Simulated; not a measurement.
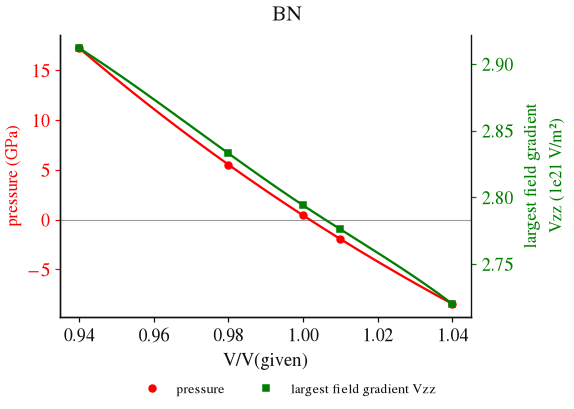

The picture above shows the pressure and largest field gradient Vzz against V/V(given) for BN, space group P6_3/mmc (No. 194).

Cell as given: a = 2.504 Å, b = 2.504 Å, c = 6.661 Å, α = 90.00°, β = 90.00°, γ = 120.00°; 4 atoms.

Calculation: periodic Kohn-Sham DFT of a crystal at fixed atoms, scaled to the stated factor times the given cell; pressure positive in compression. Level: PBEsol.

- method: frozen-core PAW
- relativity: scalar
- k mesh: 11×11×4
- occupations: Fermi–Dirac
- smearing width: 0.02 eV
- wave cutoff: 420 eV
- PAW set: soft_2

V(given) is 9.04 Å³/atom.

Question: What does the pressure do across the range?

Answer: It falls from 17.2 GPa at V/V(given) 0.94 to −8.5 GPa at 1.04, and changes sign near 1.00.

Question: How does the largest field gradient Vzz vary with V/V(given)?

Answer: It falls from 2.912 1e21 V/m² at V/V(given) 0.94 to 2.720 1e21 V/m² at 1.04.

Question: What does the calculation give for the volume at zero pressure from a fit of the pressures?

Answer: 9.06 Å³/atom.

Question: What does the calculation give for the bulk modulus from that fit?

Answer: 243 GPa.

Limits of the calculation: PAW files made with PBE; the atomic fractions, and in a volume scan the shape, are frozen while scaling, which makes layered, chain and framework solids too stiff.

Time and hardware: 5 timed runs behind this (inputs of 4 atoms) took 1.7 to 37 s of wall time each (median 1.7 s), on one thread of Arm Neoverse V2. Launch command: `dft run input.yaml --threads 1 --pin off --max-ram 6144MiB --backend cpu --events-out ev --progress --plain --runs-dir out`. The hosts were shared with other jobs. The program was a development build.
